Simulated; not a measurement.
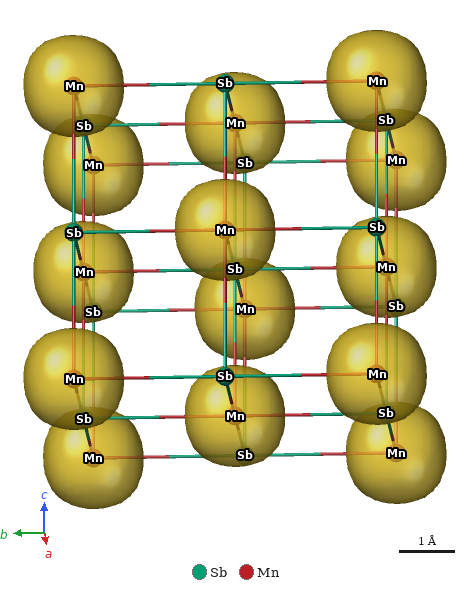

*MnSb. Isosurface of the spin density at +0.2 e/Å³ (yellow), seen at an oblique angle. Sticks mark near contacts.*

Space group Fm-3m; a cell that goes back to a database of computed crystals (as listed there, or changed since), not necessarily the ambient phase; computed pressure about 7 GPa in this cell; spin-polarised.

All numbers below come from an electronic-structure code, Kohn-Sham DFT of a periodic cell, PBE, built-in PAW.

The density is the valence pseudo-density of a PAW calculation; it isn't the true density close to the nuclei.

```
CELL_PARAMETERS angstrom
5.59003 0.00000 0.00000
0.00000 5.59003 0.00000
0.00000 0.00000 5.59003
ATOMIC_POSITIONS crystal
Sb 0.50000 0.00000 0.00000
Sb 0.00000 0.50000 0.00000
Sb 0.00000 0.00000 0.50000
Sb 0.50000 0.50000 0.50000
Mn 0.00000 0.00000 0.00000
Mn 0.50000 0.50000 0.00000
Mn 0.50000 0.00000 0.50000
Mn 0.00000 0.50000 0.50000
```

Which atoms carry the moments, and with what signs?

Answer. The largest spin moments sit on Mn: +4.2 μB (×4) in one cell of 8 atoms, with smaller moments on other sites: Sb (up to +0.20 μB): parallel main moments, as they must be, since the calculation's own cell holds one magnetic site. The cell of the calculation (2 atoms) carries 5.0 μB of net spin moment.

Run time: the PBE single point behind this (2 atoms in its input) took 1.6 s (wall time) on 2 threads of Arm Neoverse V2, with a peak memory of 0.32 GiB. Command: `dft run input.yaml --threads 2 --pin off --max-ram 5632MiB --backend cpu --events-out ev --progress --plain --runs-dir out`. The host was shared with other jobs. The program was a development build.
